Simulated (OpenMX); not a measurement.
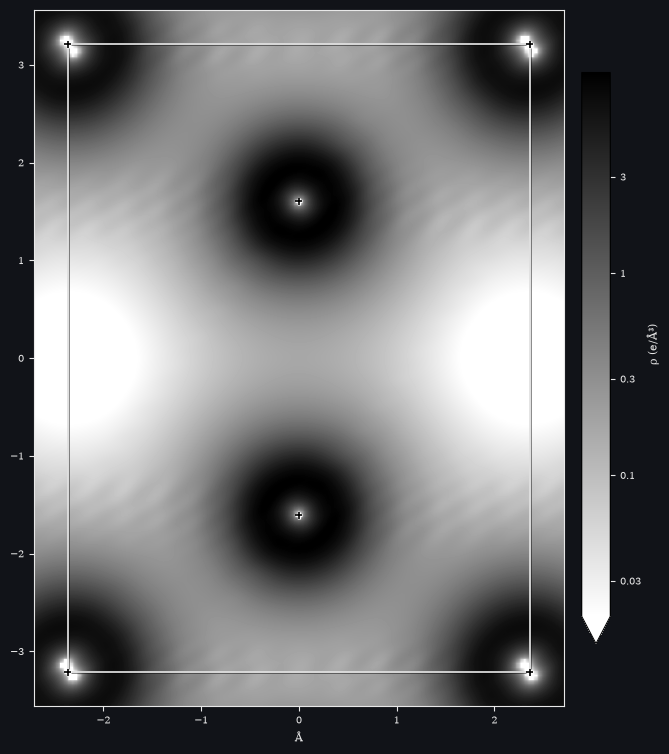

The valence electron density on a plane through atoms (crosses mark nuclei in the plane).

Level of theory: OpenMX 3.8.5, Kohn-Sham DFT of a periodic cell, PBE, OpenMX 2013 PBE set.

Candidates:
A. C, a = 4.37 Å, b = 2.52 Å, c = 2.52 Å, α = 90.00°, β = 125.26°, γ = 90.00°. Space group C2/m; changed on purpose from its base cell (atom 1 moved by [0.0, -0.0354, -0.0354] A); not relaxed (largest force 2.0 eV/Å).
B. MoS2 (slab), a = 3.18 Å, b = 3.18 Å, c = 35.44 Å, α = 90.00°, β = 90.00°, γ = 120.00°. Not relaxed (largest force component 0.7 eV/Å).
C. Sn2Pt, a = 4.72 Å, b = 4.72 Å, c = 6.42 Å, α = 90.00°, β = 90.00°, γ = 90.00°. Space group I4/mmm; computed pressure about −12 GPa in this cell.

### Which candidate gave the map?

Candidate C: Sn2Pt on the (100) plane of the conventional cell, which holds Pt and Sn. Sn–Pt (2.86 Å): ρ is about 0.32 e/Å³ halfway. Sn–Sn (3.21 Å): ρ is about 0.17 e/Å³ halfway.

Cost: 3 timed runs behind this (PBE single point; inputs of 2 to 6 atoms) took 76 s to 5.3 min of wall time each, on one thread of various Intel Xeon processors. Launch command of the longest: `openmx MoS2.dat -nt 1 > MoS2.std`. The hosts were shared, so the times are rough.
